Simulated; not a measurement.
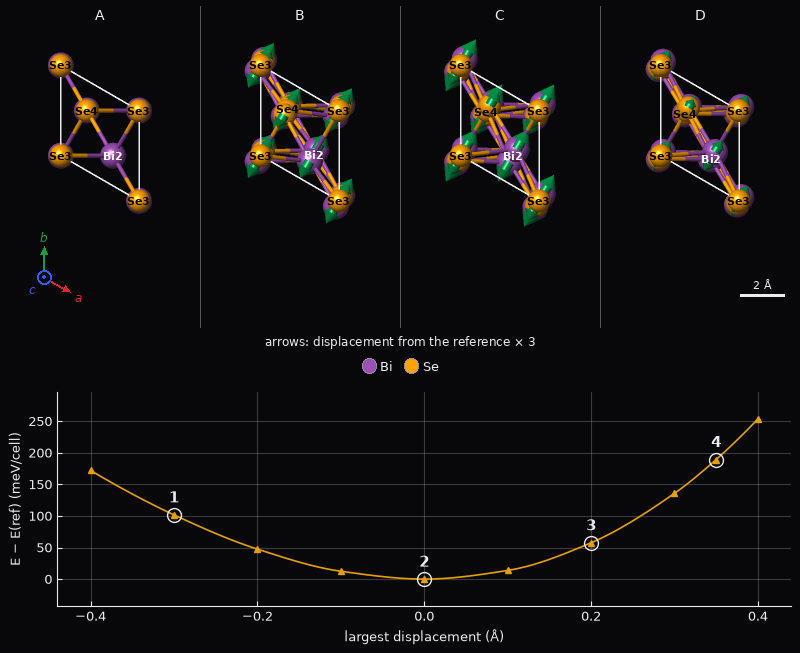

A scan of a crystal of Bi$_{2}$Se$_{3}$ (R-3m): a normal mode at the zone centre (one arbitrary combination within a set of 2 degenerate modes) is frozen in with the cell fixed, the amplitude being the largest displacement of an atom. The frames are shuffled; the numbered points of the plot belong to them. The picture is a ball-and-stick view of the conventional cell (3 times the calculation's cell), seen along the c axis. Green arrows: displacements from the reference. Lengths and directions refer to the drawn axes.

Computed with an electronic-structure code, DFT PBE, scalar-relativistic, plane waves, PAW. Set-up: plane-wave cutoff 420 eV; k-point mesh 6 × 6 × 6; occupations gaussian; smearing width 0.05 eV; no spin polarisation. Energies (free energies at the smearing named) are counted from the relaxed crystal.

Q: Match the frames to the points.

A: Point 1 is frame B (the amplitude −0.30 Å, 101.7 meV/cell); 2 is frame A (the amplitude 0.00 Å, 0.0 meV/cell); 3 is frame D (the amplitude 0.20 Å, 57.5 meV/cell); 4 is frame C (the amplitude 0.35 Å, 189.4 meV/cell). The harmonic wavenumber of the mode is 37 cm⁻¹, a stable vibration. Of the computed points the lowest is at the amplitude 0.00 Å, 0.0 meV/cell. At the ends of the scan the energy is 172.1 meV/cell (−0.40 Å) and 253.6 meV/cell (0.40 Å). The well is lopsided: at ±0.40 Å the energy is 1.5 times higher on the positive side. At the highest point the shortest interatomic distance is 2.81 Å, against 2.88 Å in the reference.

Wall times, where recorded: PBE single point (10 runs, 5 atoms), 5.1 to 17 s each; PBE phonon run, 1.8 min. They ran on 2 threads of Intel Xeon 6975P-C (Granite Rapids) or virtual AMD Turin (Zen 5). Launch command: `dft run input.yaml --threads 2 --pin off --max-ram 5120MiB --backend cpu --events-out ev --progress --plain --runs-dir out`. This isn't a like-for-like benchmark. The hosts were shared, and the program was a development build.
